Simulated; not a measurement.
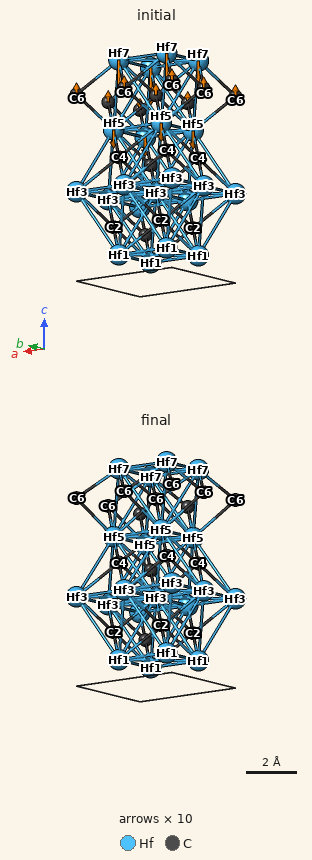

The structure of a slab of composition Hf₄C₃ (cut from the Fm-3m phase) before (top) and after (bottom) a constrained relaxation, at one scale. The orange arrows give the displacements, magnified 10 times.

Style: ball-and-stick. Shown: the 2 × 2 repeat of the cell, outlined in the plane, without the vacuum, from a free direction.

Case: clean slab, lower half held. The slab is the (1 1 1) face of HfC. 3 atoms are held fixed.

Level of theory: DFT PBEsol, scalar-relativistic, plane waves, PAW. (plane-wave cutoff 420 eV; k-point mesh 9 × 9 × 1; occupations gaussian; smearing width 0.1 eV; no spin polarisation; dipole correction; atoms relaxed in a fixed cell; force threshold 0.03 eV/Å; at most 70 steps)

### What changed between the two?

Over 4 accepted moves (5 points after the start) the energy falls by 0.215 eV per cell of the calculation. Largest force component left free by the constraints: 1.8 eV/Å at the start, 0.0048 eV/Å at the end. 1 step only repeated the SCF at the same geometry. The atom that moves furthest is Hf7 (0.16 Å along the normal (−c)). Largest moves by element: Hf 0.16 Å, C 0.05 Å. The cell doesn't change. Some distances before and after: C6–Hf7 2.304 → 2.190 Å, Hf5–C6 2.304 → 2.382 Å, Hf3–Hf5 3.258 → 3.193 Å, C4–Hf5 2.304 → 2.263 Å. Bond angles that change, for instance: Hf5–C6–Hf7 180.0° → 173.0°, Hf7–C6–Hf7 90.0° → 96.1°, Hf5–C6–Hf5 90.0° → 86.3°. The run may lie on a higher electronic state than the lowest, so the end point isn't shown to be the ground-state structure.

Timing: a run of the PBEsol relaxation behind this (7 atoms in its input) took 2.1 min on one thread (processor not recorded). The program was a development build.
